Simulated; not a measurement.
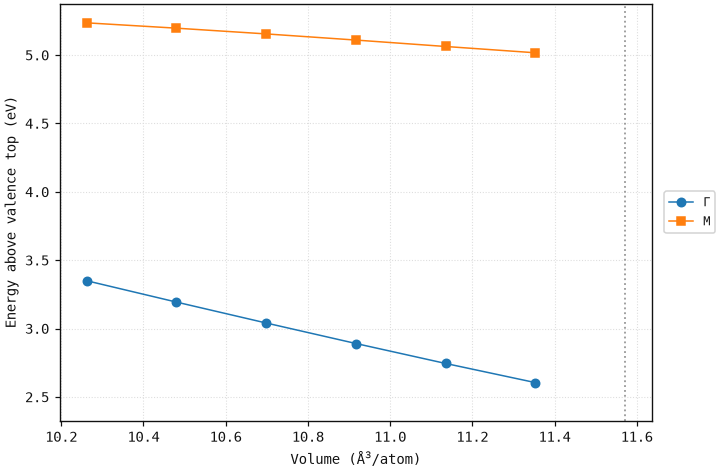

Lowest conduction level at each named k point, counted from the valence-band top at Γ. One run is left out (dotted line).

System: AlGaN2, space group P3m1, 4 atoms in the cell. The cell is scaled at fixed shape and fractional positions. At 10.92 Å³/atom, a = 3.145 Å, c = 5.097 Å (hexagonal axes). Level of theory: LDA, built-in PAW, no spin polarisation, no spin-orbit coupling, 10×10×5 k mesh, 420 eV cutoff.

| volume | Γ (eV) | M (eV) |
| --- | --- | --- |
| 10.26 Å³/atom | 3.35 | 5.24 |
| 10.48 Å³/atom | 3.19 | 5.20 |
| 10.70 Å³/atom | 3.04 | 5.16 |
| 10.92 Å³/atom | 2.89 | 5.11 |
| 11.14 Å³/atom | 2.75 | 5.06 |
| 11.35 Å³/atom | 2.60 | 5.02 |

Question: What does the missing run, at 11.57 Å³/atom, give?

Answer: Fits through the other points against the logarithm of the volume give 2.46 eV at Γ and 4.98 eV at M (straight lines). The run itself gives 2.47 and 4.97 eV, within 0.01 eV of the estimates.

Question: Which of these conduction levels is lowest, and does that change?

Answer: The lowest is the one at Γ, over the whole range, so among these points the gap stays direct.

The PAW data sets were made with another functional. LDA, GGA and most meta-GGA functionals understate gaps. The cell comes from a database of computed structures, and whether it is the stable form of this composition wasn't checked. The mesh misses K and H, where a smaller gap can lie.

Wall times with 4 atoms in the input: LDA single point (6 runs), 3.5 to 5.7 s each on 2 threads of Arm Neoverse N1; LDA band structure, 8.6 s on one thread of Intel Xeon at 2.3 GHz. Launch command of the longest: `dft run input.yaml --threads 1 --pin off --max-ram 3584MiB --backend cpu --events-out ev --progress --plain --runs-dir out`. This isn't a like-for-like benchmark. The hosts were shared with other jobs. The program was a development build.
